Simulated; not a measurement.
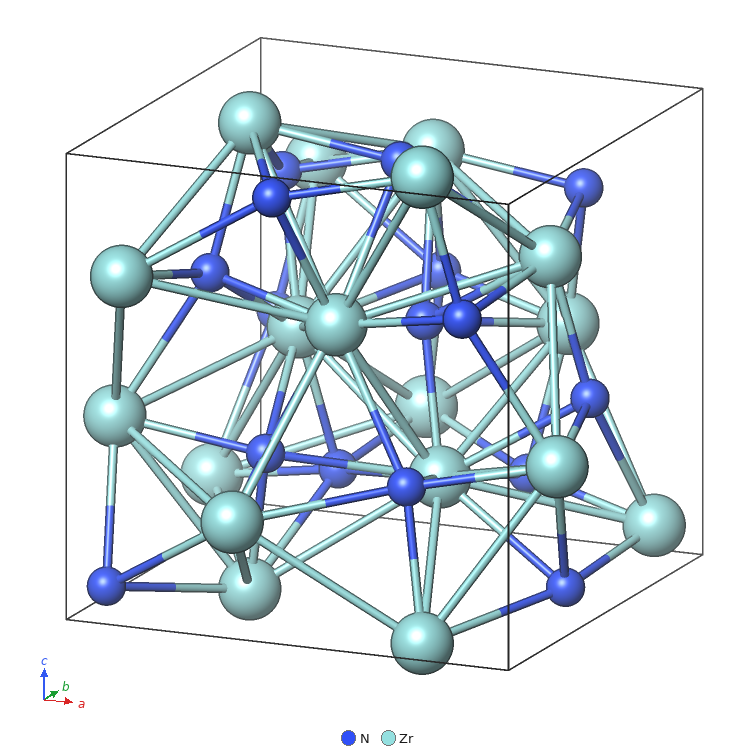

An orthographic ball-and-stick view of the structure, slightly off an axis. Thin lines show the conventional unit cell, with boundary atoms drawn in all their periodic places. Cell: a = 6.69 Å, b = 6.69 Å, c = 6.69 Å, α = 90.00°, β = 90.00°, γ = 90.00°.

The geometry is that of a structure as deposited in the Crystallography Open Database, scaled to 97.9 % of the listed volume, without relaxation. A calculation with the program used it as input.

Caption:

The compound is Zr$_{3}$N$_{4}$. Space group I-43d (No. 220), lattice body-centred cubic. Atoms per cell: 28 (12 Zr, 16 N). The neighbours of N are six Zr at about 2.2 to 2.5 Å. Zr bonds to eight N and eight Zr (about 2.2 to 2.5 Å to N, 3.1 Å to Zr). Some metal-metal contacts may not be counted. The bonds build a three-dimensional framework.

Results below were computed with an electronic-structure code, DFT, PAW plane waves, r2SCAN; the settings were a 500 eV plane-wave basis, k-points about 0.22 Å⁻¹ apart, Gaussian smearing of 0.021 eV, no spin polarisation.

Predict the gap.

A semiconductor at this level, with a gap of 1.00 eV on the k-mesh.

What does a Bader analysis give?

Zr +2.30 e; N -1.73 e.

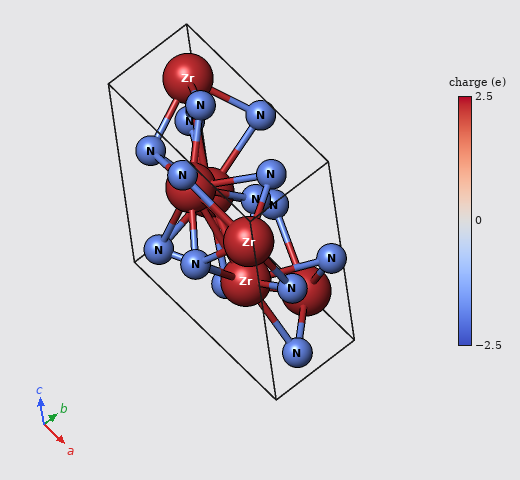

The atoms coloured by those charges. The run's cell of 14 atoms is drawn, so axes and origin can differ from the first picture.

Do the forces and the stress vanish for this geometry?

No. The largest force is 0.37 eV/Å, on N. The pressure is 12.5 GPa, so the cell would expand.

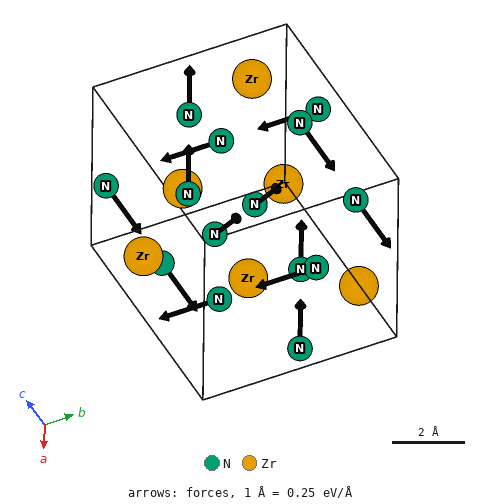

The forces as arrows. The run's cell of 14 atoms is drawn, so axes and origin can differ from the first picture.

The run behind this (14 atoms in its input) took 4.6 min of wall time on one thread of Arm Neoverse V1, with a peak memory of 0.99 GiB. The command was `dft run input.yaml --threads 1 --pin off --max-ram 2560MiB --backend cpu --events-out ev --progress --plain --runs-dir out`. The host was shared, and the program was a development build.
